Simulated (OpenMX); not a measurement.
**A series of single points on CuO**

System: CuO (C2/c, 4 atoms in the cell).
Method: Kohn-Sham DFT of a periodic cell, PBE, OpenMX 2013 PBE set, no spin polarisation (OpenMX 3.8.5).

The 7 runs differ only in the geometry, by an even scaling of the cell at fixed fractional positions. The structure derives from an entry of the Crystallography Open Database.

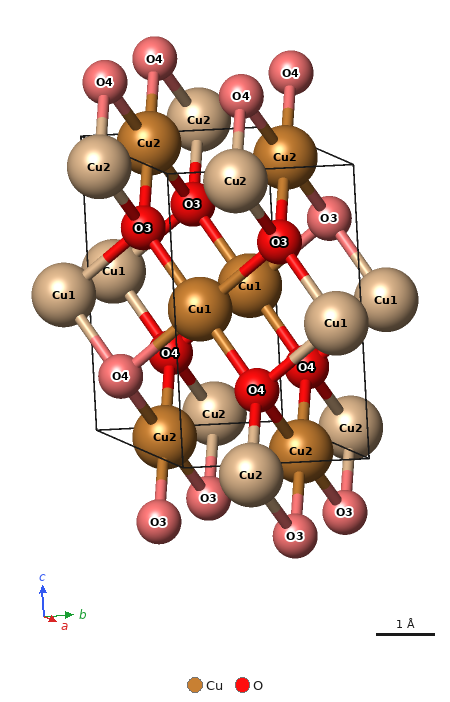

Figure 1. The structure of run 4 (ball-and-stick view of the cell 2 times as large as that of the calculation, set on its symmetry axes, seen slightly off an axis; neighbours outside the cell are drawn fainter; atoms are numbered from 1 in the order of the input). An atom can appear more than once, as a periodic image.

## Input of run 4
```
System.CurrrentDirectory             ./
System.Name                          CuO
DATA.PATH                            ./DFT_DATA13
level.of.stdout                      1
level.of.fileout                     0
Species.Number                       2
<Definition.of.Atomic.Species
  Cu  Cu6.0H-s2p2d1          Cu_PBE13H
  O   O6.0-s2p2              O_PBE13
Definition.of.Atomic.Species>

Atoms.Number                         4
Atoms.SpeciesAndCoordinates.Unit     FRAC
<Atoms.SpeciesAndCoordinates
    1  Cu    0.5000000000    0.0000000000    0.5000000000   9.500  9.500
    2  Cu    0.0000000000    0.5000000000    0.0000000000   9.500  9.500
    3  O     0.4184000000    0.5816000000    0.7500000000   3.000  3.000
    4  O     0.5816000000    0.4184000000    0.2500000000   3.000  3.000
Atoms.SpeciesAndCoordinates>

Atoms.UnitVectors.Unit               Ang
<Atoms.UnitVectors
     2.3418500000   -1.7113000000    0.0000000000
     2.3418500000    1.7113000000    0.0000000000
    -0.8500274268    0.0000000000    5.0578693947
Atoms.UnitVectors>

scf.XcType                           GGA-PBE
scf.SpinPolarization                 off
scf.ElectronicTemperature            580.226
scf.energycutoff                     500.0
scf.maxIter                          100
scf.EigenvalueSolver                 band
scf.Kgrid                            11 11 5
scf.Mixing.Type                      rmm-diisk
scf.Init.Mixing.Weight               0.05
scf.Min.Mixing.Weight                0.001
scf.Max.Mixing.Weight                0.3
scf.Mixing.History                   25
scf.Mixing.StartPulay                8
scf.criterion                        1.0e-8
scf.stress.tensor                    on
MD.Type                              nomd
Band.dispersion                      on
Band.Nkpath                          10
<Band.kpath
   12   0.000000  0.000000  0.000000   -0.500000 -0.500000  0.000000  G Y
    4  -0.500000 -0.500000  0.000000   -0.524785 -0.524785  0.327510  Y F
    4  -0.524785 -0.524785  0.327510   -0.500000 -0.500000  0.500000  F L
    4  -0.500000 -0.500000  0.500000   -0.633508 -0.366492  0.500000  L I
   12  -0.366492  0.366492  0.500000    0.000000  0.000000  0.500000  I1 Z
   11   0.000000  0.000000  0.500000   -0.475215 -0.475215  0.672490  Z F1
    4  -0.500000 -0.500000  0.000000   -0.612732 -0.387268  0.000000  Y X1
   12  -0.387268  0.387268  0.000000    0.000000  0.000000  0.000000  X G
   10   0.000000  0.000000  0.000000   -0.500000  0.000000  0.000000  G N
   11  -0.500000  0.000000  0.500000    0.000000  0.000000  0.000000  M G
Band.kpath>
```

Command:
```bash
openmx CuO.dat -nt 1 > CuO.std
```

Lattice vectors (Å) and fractional positions of run 4:
```
   2.341850   -1.711300    0.000000
   2.341850    1.711300    0.000000
  -0.850027    0.000000    5.057869
Cu  0.500000 -0.000000  0.500000
Cu  0.000000  0.500000  0.000000
O   0.418400  0.581600  0.750000
O   0.581600  0.418400  0.250000
```

Run 6 has the same physical settings and fractional positions; its lattice vectors (Å) are:
```
   2.372667   -1.733820    0.000000
   2.372667    1.733820    0.000000
  -0.861213    0.000000    5.124428
```

## Results, with one run withheld

```csv
run,volume per atom (Å³),"free energy per atom, from the lowest run given (meV)"
1,9.527,72.01
2,9.730,45.95
3,9.932,26.34
4,10.135,12.53
5,10.338,3.89
6,10.540,?
7,10.743,0.00
```

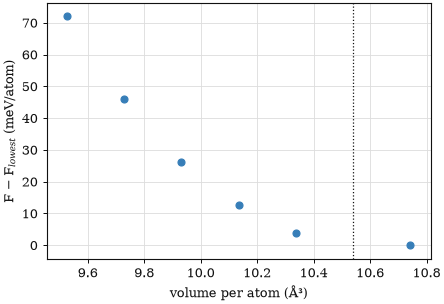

Figure 2. Free energy per atom of the runs given; the dotted line marks run 6.

Fit the runs given and predict run 6.

A cubic polynomial in V^(−2/3) (the Birch–Murnaghan form), fitted to the 6 runs given, misses them by at most 0.04 meV per atom. With x = V^(−2/3) − 0.21467 Å⁻², it reads F = 17.394 + 4591.3 x + 2.9785e+05 x² + 5.4216e+05 x³ (meV per atom). At run 6 it gives −0.13 meV per atom, and the run itself gives −0.14. The fit has its minimum at 10.634 Å³ per atom, where V d²F/dV² gives 163 GPa. Cell shape and fractional positions are held, so this is the stiffness under even scaling; the relaxed bulk modulus wasn't computed.

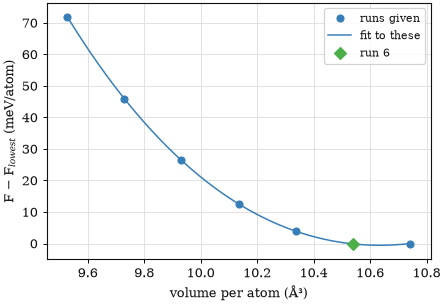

Figure 3. The fit and the withheld run.

## Some lines of the output (run 6)
```
[...]
  Cell_Volume =    284.519919781643 (Bohr^3)
        Total energy (Hartree) at MD = 1
   kloop=0
   kloop=1
   kloop=302
```

Notes: The run has no spin polarisation, so a magnetic state may lie lower. With a small basis of atomic orbitals these values can differ much from converged plane-wave results.

Wall times with 4 atoms in the input: PBE single point (6 runs), 71 to 83 s each; PBE band structure, 83 s. They ran on one thread of Arm Neoverse V2. This isn't a like-for-like benchmark. The hosts were shared, so the times are rough.
